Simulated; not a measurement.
# Single-point calculation of BN

- system: BN (slab, 8 atoms in the cell)
- method: DFT HSE06, scalar-relativistic, plane waves, PAW, no spin polarisation (unnamed code)

The structure derives from an entry of the Crystallography Open Database.

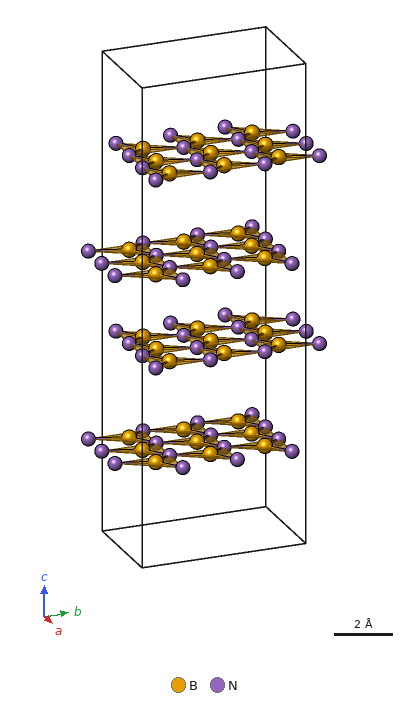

Fig. 1: The input geometry (polyhedral view of the 3 × 3 repeat of the cell, with the vacuum cut short, seen slightly off an axis; polyhedra are completed across the faces of the cell).

**Results in brief**

| quantity | value |
| --- | --- |
| outcome | converged |
| electrons treated | 32 |
| free energy | −2170.0869 eV |
| vacuum level above the Fermi level, top face | 6.64 eV |
| vacuum level above the Fermi level, bottom face | 6.64 eV |
| Fermi energy | −6.638 eV |
| gap on the k-point mesh | 5.76 eV |
| gap on the band path | 5.62 eV |
| vacuum level above the Fermi level (upper face) | 6.64 eV |
| hardware | 2 threads of AMD EPYC (Zen 3), 189 GiB of memory available, shared host |
| wall time | 16 min (CPU time 18 min) |
| peak memory | 4.1 GiB |

The program warns: the exchange-correlation potential is rough where the density is thin.

**The input**
```yaml
crystal:
  lattice:
    - [2.5071210896, 0.0, 0.0]
    - [-1.2535605448, 2.1712305539, 0.0]
    - [0.0, 0.0, 45.8423718534]
  atoms:
    - { symbol: B, position: [0.6666666667, 0.3333333333, 0.3911372135] }
    - { symbol: "N", position: [0.3333333333, 0.6666666667, 0.3911009424] }
    - { symbol: B, position: [0.3333333333, 0.6666666667, 0.463842723] }
    - { symbol: "N", position: [0.6666666667, 0.3333333333, 0.4638406372] }
    - { symbol: B, position: [0.6666666667, 0.3333333333, 0.536157277] }
    - { symbol: "N", position: [0.3333333333, 0.6666666667, 0.5361593628] }
    - { symbol: B, position: [0.3333333333, 0.6666666667, 0.6088627865] }
    - { symbol: "N", position: [0.6666666667, 0.3333333333, 0.6088990576] }
  periodic: [true, true, false]
basis:
  ecutwfc: 420
kpoints:
  mp_grid: { grid: [9, 9, 1] }
  band_path:
    path:
      - [0.0, 0.0, 0.0]
      - [0.5, 0.0, 0.0]
      - [0.3333333333, 0.3333333333, 0.0]
      - [0.309896, 0.3125, 0.0]
      - [0.0, 0.5, 0.0]
    npoints: 1
hamiltonian:
  xc: hse06
scf:
  occupations: { method: fixed }
  n_extra_bands: 6
output:
  eigenvalues: true
  write_density: true
  write_potential: true
  elf: true
  volumetric_format: npy
```

Command:
```bash
dft run input.yaml --threads 2 --pin off --max-ram 5120MiB --backend cpu --events-out ev --progress --plain --runs-dir out
```

**Log**
```
scf.n_extra_bands = 6 over 16 filled bands (N_el = 32.0): the run solves 22 bands
Engine: dft, x86_64-unknown-linux-gnu
Pseudopotentials: kind: paw
Pseudopotential: B, paw, valence charge 3, recommended cutoff 420 eV (normal), B.paw
Pseudopotential: N, paw, valence charge 5, recommended cutoff 420 eV (normal), N.paw
Functional definition: HSE06
  parameter a = 0.25
  parameter omega = 0.11/bohr
  exchange = pbe_x - a*pbe_x_sr(omega) + a*exact_x_sr(omega)
  correlation = pbe_c
davidson cushion auto → on  (no smearing: the cushion is to keep the highest requested band from converging to the state above it; pin scf.eigensolver.cushion to override)
Crystal: 8 atoms, lattice volume = 249.545 Å³
Basis set: ecut = 420 eV, 4863 PW (Γ)
Bands: 22, of which v1, the nominal top of the filled ones, is band 16 counted from 1 (15 counted from 0)
Symmetry: 12 space group operations
Space group: P-3m1 (ITA 164), of the structure as read, at distance tolerance 6.3e-5 Å
k-points: 12 of 81
Non-local potential: B, projectors of the file, l = 0: 2, l = 1: 2, l = 2: 1
Non-local potential: N, projectors of the file, l = 0: 2, l = 1: 2, l = 2: 1
PAW form: soft (Blöchl's): semilocal exchange-correlation on the pseudo side does not see the compensation charge
PAW frozen core: B, regenerated for the run's functional, and the local potential with it (the file was generated under x = pbe(κ = 0.804, μ = 0.2195149727645171), c = pbe(β = 0.06672455060314922))
PAW frozen core: N, regenerated for the run's functional, and the local potential with it (the file was generated under x = pbe(κ = 0.804, μ = 0.2195149727645171), c = pbe(β = 0.06672455060314922))
PAW one-centre angular grid: B, 110 points (default); XC on 64 Gauss nodes
PAW one-centre angular grid: N, 110 points (default); XC on 64 Gauss nodes
Initial density: superposition of atomic densities (neutral atoms: chi_scale 0, normalization atom), corrected by the library's trained network
Initial wavefunctions: pseudopotential atomic-orbital guess
Functional: x = pbe(κ = 0.804, μ = 0.2195149727645171), c = pbe(β = 0.06672455060314922), warm-up for x = pbe(κ = 0.804, μ = 0.2195149727645171) + 0.25 (exact − pbe) at short range (hse, ω = 0.20786987370883472 Å⁻¹), c = pbe(β = 0.06672455060314922); HSE06 as pw.x's `hse` composes it (authors' and Libxc's form: `xc: wpbeh`)
SCF iter   1: F=—  HF=-2169.635109 eV  |F-HF|=—  |Δ(HF+E_count)|=         —  Δρ=1.25e-3  dr2=4.13e-3  ethr=1.77e-3  ⟨swp⟩=13.4  Hψ=1636  notcnv=0
preconditioner: auto → none  [insulator: Δε(μ)=4.444 eV  Ē_g=14.236 eV  n_scr=28 (ndim 8)  ℏωp=13.3 eV  f_vac=0.699]
SCF iter   2: F=-2169.639009 eV  HF=-2169.638998 eV  |F-HF|=1.16e-5  |Δ(HF+E_count)|=   3.89e-3  Δρ=6.69e-4  dr2=1.24e-3  ethr=1.29e-5  ⟨swp⟩=5.8  Hψ=1036  notcnv=0  defer=14
SCF 1 stopped early in 2 iterations: F = -2169.639009 eV  dr2 = 1.24e-3
  greatest PAW one-centre occupation: 0.797 electrons in one spin orbital (limit 2), on the N atom at site 5 (counted from 0), in its partial waves of l = 0
Initial density: handed on by an earlier stage of this run
Initial wavefunctions: those handed on with the density
Functional: x = pbe(κ = 0.804, μ = 0.2195149727645171) + 0.25 (exact − pbe) at short range (hse, ω = 0.20786987370883472 Å⁻¹), c = pbe(β = 0.06672455060314922); HSE06 as pw.x's `hse` composes it (authors' and Libxc's form: `xc: wpbeh`)
Exchange kernel: α = 0.2500, screened, ω = 0.2079 Å⁻¹, Wigner–Seitz truncation, v(0) = 1046.5712 eV·Å³, q-mesh 9×9×1, nearest image of the exchange supercell L = 22.56 Å, pair-density grid 15×15×216, without the augmentation charges, whose exchange is taken in its separable form by FFT convolution over the k-point mesh (sized by the pseudopotential files, 15×15×320 at the most), smooth part of the exact exchange by density-matrix convolution
Frozen-core exchange: fock
SCF iter   1: F=—  HF=-2170.085757 eV  |F-HF|=—  |Δ(HF+E_count)|=         —  Δρ=4.20e-3  dr2=2.87e-2  ethr=3.86e-5  ⟨swp⟩=10.7  Hψ=1375  notcnv=0
preconditioner: auto → none  [insulator: Δε(μ)=5.713 eV  Ē_g=16.351 eV  n_scr=28 (ndim 8)  ℏωp=13.3 eV  f_vac=0.699]
SCF iter   2: F=—  HF=-2170.076492 eV  |F-HF|=—  |Δ(HF+E_count)|=   9.27e-3  Δρ=1.96e-3  dr2=5.02e-3  ethr=3.86e-5  ⟨swp⟩=3.8  Hψ=788  notcnv=0  defer=6
SCF iter   3: F=—  HF=-2170.087209 eV  |F-HF|=—  |Δ(HF+E_count)|=   1.07e-2  Δρ=9.12e-4  dr2=2.08e-3  ethr=1.19e-5  ⟨swp⟩=4.1  Hψ=822  notcnv=0  defer=10
iter 4 solved again at ethr=8.57e-8 eV; its pass at ethr=6.30e-6 eV (dr2=2.74e-5 eV) is discarded
SCF iter   4: F=—  HF=-2170.086602 eV  |F-HF|=—  |Δ(HF+E_count)|=   6.08e-4  Δρ=1.24e-4  dr2=5.79e-5  ethr=8.57e-8  ⟨swp⟩=4.9  Hψ=1657  notcnv=0  defer=7
SCF iter   5: F=—  HF=-2170.086801 eV  |F-HF|=—  |Δ(HF+E_count)|=   1.99e-4  Δρ=1.25e-4  dr2=3.65e-5  ethr=8.57e-8  ⟨swp⟩=5.1  Hψ=940  notcnv=0  defer=12
SCF iter   6: F=-2170.086790 eV  HF=-2170.086791 eV  |F-HF|=4.82e-7  |Δ(HF+E_count)|=   1.01e-5  Δρ=1.65e-5  dr2=2.33e-6  ethr=8.57e-8  ⟨swp⟩=4.2  Hψ=765  notcnv=0  defer=2
SCF 2 stopped early in 6 iterations: F = -2170.086790 eV  dr2 = 2.33e-6
  greatest PAW one-centre occupation: 0.799 electrons in one spin orbital (limit 2), on the N atom at site 5 (counted from 0), in its partial waves of l = 0
hybrid outer 1: dexx = +1.342e-2 eV, tail = 2.66e-5 eV
Exchange kernel: α = 0.2500, screened, ω = 0.2079 Å⁻¹, Wigner–Seitz truncation, v(0) = 1046.5712 eV·Å³, q-mesh 9×9×1, nearest image of the exchange supercell L = 22.56 Å, pair-density grid 15×15×216, without the augmentation charges, whose exchange is taken in its separable form by FFT convolution over the k-point mesh (sized by the pseudopotential files, 15×15×320 at the most), smooth part of the exact exchange by density-matrix convolution
Frozen-core exchange: fock
SCF iter   1: F=—  HF=-2170.086945 eV  |F-HF|=—  |Δ(HF+E_count)|=         —  Δρ=2.21e-5  dr2=6.59e-7  ethr=4.15e-7  ⟨swp⟩=4.0  Hψ=676  notcnv=0
preconditioner: auto → none  [insulator: Δε(μ)=5.758 eV  Ē_g=16.348 eV  n_scr=28 (ndim 8)  ℏωp=13.3 eV  f_vac=0.700]
iter 2 solved again at ethr=1.09e-10 eV; its pass at ethr=1.94e-9 eV (dr2=3.49e-8 eV) is discarded
SCF iter   2: F=-2170.086945 eV  HF=-2170.086945 eV  |F-HF|=3.95e-8  |Δ(HF+E_count)|=   3.41e-8  Δρ=6.72e-6  dr2=7.26e-8  ethr=1.09e-10  ⟨swp⟩=3.8  Hψ=1631  notcnv=0  defer=5
SCF 3 converged in 2 iterations: F = -2170.086945 eV  dr2 = 7.26e-8
```

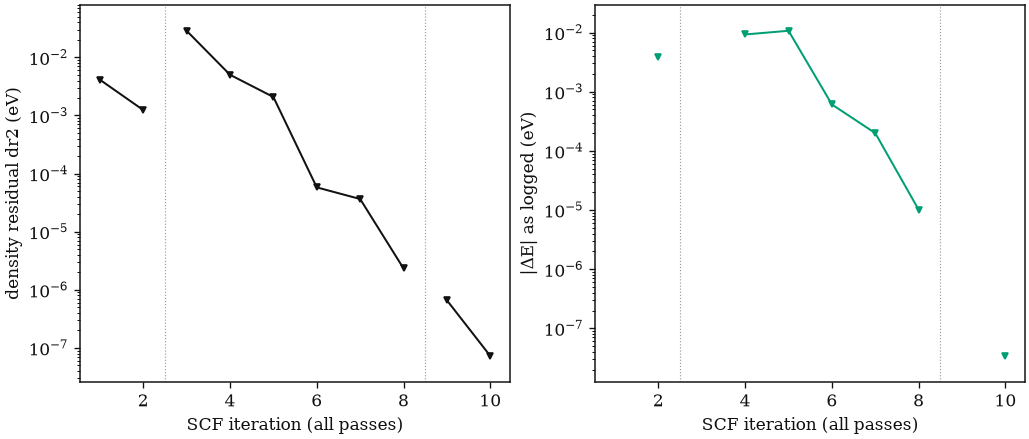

Fig. 2: Convergence of the self-consistent field: density residual dr2 and size of the energy change against the SCF iteration. The run starts with a semilocal functional; after that each stretch between dotted lines is one SCF of the hybrid functional between two exact rebuilds of the exchange operator by the outer loop. Early passes are stopped at a loose threshold. The passes take 2, 6 and 2 iterations.

```
hybrid outer 2: dexx = +3.097e-7 eV, tail = 1.62e-7 eV, Δε = 4.92e-3 eV (about 4.46e-4 eV left of the loop's levels)
NSCF: frozen V_eff on 5 k-points
WARN: The output density's exchange-correlation potential varies sharply where the density is thin. Do not read a vacuum level from v_tot or v_xc, or from such a field of the output density. On a cell that repeats whose density bears no net charge and no dipole along the vacuum's axis use v_es (v_loc + v_h of the components); under efield.dipole_correction with no amplitude use v_es + v_field, which holds any external_charges[].barrier, or the levels of the report's work_function block, which leave it out; under a non-zero efield.amplitude the vacuum is tilted and has no level; on a cell that repeats and bears such a dipole with no correction it is tilted too, and efield.dipole_correction with no amplitude gives each side of its ramp a level where efield: is served; in a cell that repeats whose density bears a net charge (total_charge, or a fill off its count) it is curved and has none; of a slab under crystal.periodic whose density bears no net charge use v_es, which has a level on each side, short of where the two are joined; of another it falls or rises all the way out and has none; of a slab beside external_charges read slab_vacuum_level instead, which it has where they leave it neutral. The grid or the basis barely resolves most such structure, and the values can differ between equally converged runs; as a rule a tighter scf.convergence.dr2_threshold does not remove it. Where the density itself ripples (under the LDA too) a higher basis.ecutwfc lessens it. The files hold the spikes' plane waves up to the density's cutoff. Files: v_tot_of_output_density and the like, and their columns of v_z.tsv (output.write_potential); v_xc_of_output_density and the like, and their columns of v_comp_z.tsv (output.write_potential_components). Measured: with its Gaussian average of σ = 0.25 Å subtracted twice, the exchange-correlation potential is over 0.1 eV at 734 of the grid points where the equally averaged density (valence and model cores) is under 1e-3 e/Å³, and 0.998 eV at the most among them, at an averaged density of 6.2e-4 e/Å³. The input density's (outcome.potential() and, of a run that writes arrays, v_tot and v_xc) is over 0.1 eV, so measured, at 768 points of its own thin density, 1.00 eV at the most. See output.write_potential in the manual, Limitations
hybrid SCF converged: 2 outer / 8 inner (+2 warm-up), last move |dexx| = 3.10e-7 eV, tail = 1.62e-7 eV
Stability not checked: this state was not tested for a lower state beside it, because the functional holds exact exchange (a hybrid, or Hartree-Fock), whose exchange loop this test does not read (fock_operator; see scf.lower_state_search)
Free energy (F): -2170.086945 eV
Frozen-core exchange: fock
Harris-Foulkes:  -2170.086945 eV  (|F-HF|=3.95e-8)
Internal energy: -2170.086945 eV  (E = F + TS)
E sigma→0 (E₀):  -2170.086945 eV
Fermi energy:    -6.638342 eV
--- Per-component energies (eV) ---
  E_band       = -464.041001
  E_kinetic    = 732.933333
  E_local      = -122974.610827  (includes V_loc(G=0)·N_el)
  E_nonlocal   = 227.137366
  E_hartree    = 61074.574336
  E_xc         = -298.278370
  E_vxc        = -366.444618  (∫ρ·V_xc dr)
  E_exx        = -77.471131  (= α·E_x^exact, valence–valence)
  E_paw        = -820.390115  (= ΣΔE_a)
  E_vpaw       = -77.262775  (= ΣTr[D̂ρ^β])
  E_aug_tail   = 0.000404  (compensation charges beyond the density's cutoff)
  E_ewald      = 59966.156870
  E_core_change = -0.138813  (= ΣΔE_core)
  E_smearing   = -0.000000  (= −TS)
  E_closure    = -0.000000  (closes the sum)
  Σ components = -2170.086945   (vs F -2170.086945, Δ=5.91e-12)
--- Band table (eV; the first three rows and the last of 12) ---
  k-point 0: bands = ["-26.1948", "-26.1066", "-26.0135", "-25.9447", "-13.2217", "-12.6900", "-12.0133", "-11.3893", "-8.2370", "-8.2370", "-8.2196", "-8.2196", "-8.2013", "-8.2013", "-8.1982", "-8.1982", "-0.7035", "-0.5885", "0.2090", "0.3243", "0.7076", "1.3586"]
  k-point 1: bands = ["-25.9353", "-25.8491", "-25.7586", "-25.6918", "-12.8595", "-12.3360", "-11.6705", "-11.0571", "-9.2709", "-9.2510", "-9.2340", "-9.2336", "-8.7099", "-8.6902", "-8.6705", "-8.6658", "-0.2957", "-0.1930", "0.6114", "0.7192", "1.0991", "1.7520"]
  k-point 2: bands = ["-25.1837", "-25.1042", "-25.0216", "-24.9618", "-11.8244", "-11.6848", "-11.6351", "-11.6215", "-11.5929", "-11.2561", "-10.6471", "-10.0863", "-9.7235", "-9.7002", "-9.6781", "-9.6710", "0.8568", "0.9416", "1.7539", "1.8844", "2.1267", "2.8058"]
  k-point 11: bands = ["-22.1313", "-22.1313", "-22.1081", "-22.1081", "-15.3400", "-15.2870", "-15.2347", "-15.2015", "-14.6059", "-14.6059", "-14.5817", "-14.5817", "-6.7065", "-6.7065", "-6.6383", "-6.6383", "-0.5593", "-0.5593", "-0.4413", "-0.4413", "5.5895", "6.2867"]
  the weakly bound empty levels are not read free of the cell's end (exact_exchange)
```

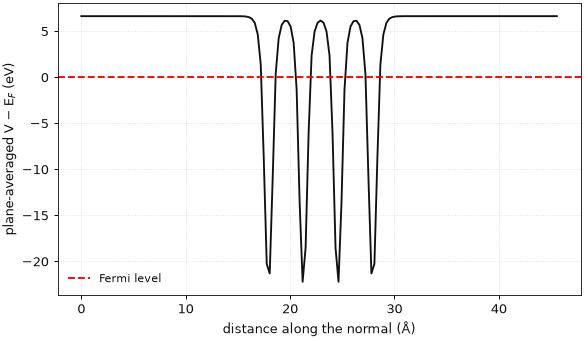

Fig. 3: Plane average of the electrostatic potential energy of an electron across the cell, from the Fermi level. The vacuum level lies 6.64 eV above the Fermi level.

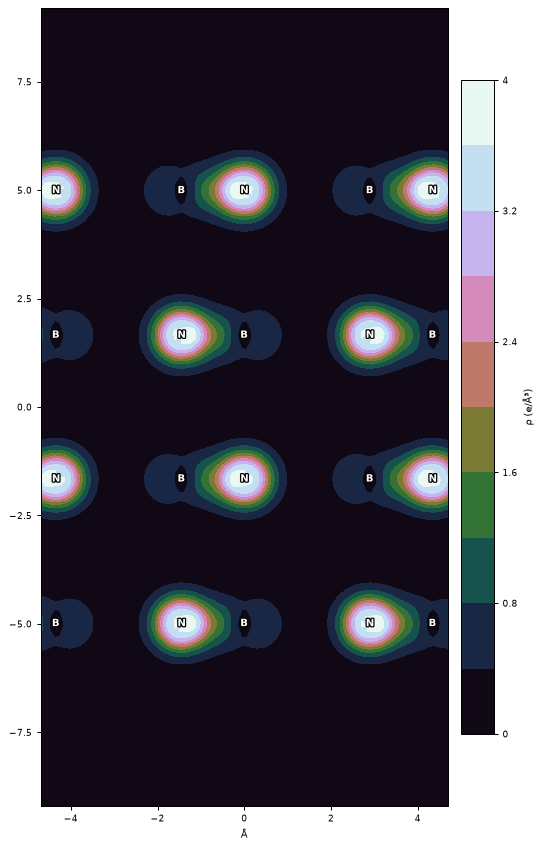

Fig. 4: Valence pseudo-density on the (110) plane of the calculation cell, a cut from vacuum to vacuum. The plane passes through B and N nuclei. B–N (1.45 Å): the density is about 1.8 e/Å³ at the midpoint. The density dies away to nearly zero in the vacuum. The plotted fields are those of the smooth pseudo-waves, so they aren't physical inside the PAW spheres.

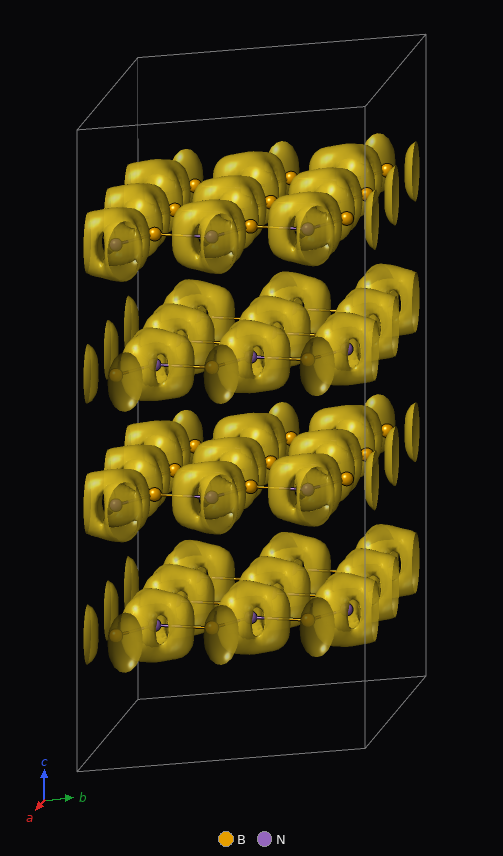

Fig. 5: Isosurface of the electron localisation function at 0.75 (yellow), seen slightly off an axis. Core shells and regions of very low density are left out. Sticks mark near contacts. Counts are for one cell; the picture repeats the cell along the surface. Profiles from the grid: B–N (1.45 Å): the ELF peaks at about 0.95 between the atoms (a polar covalent bond).
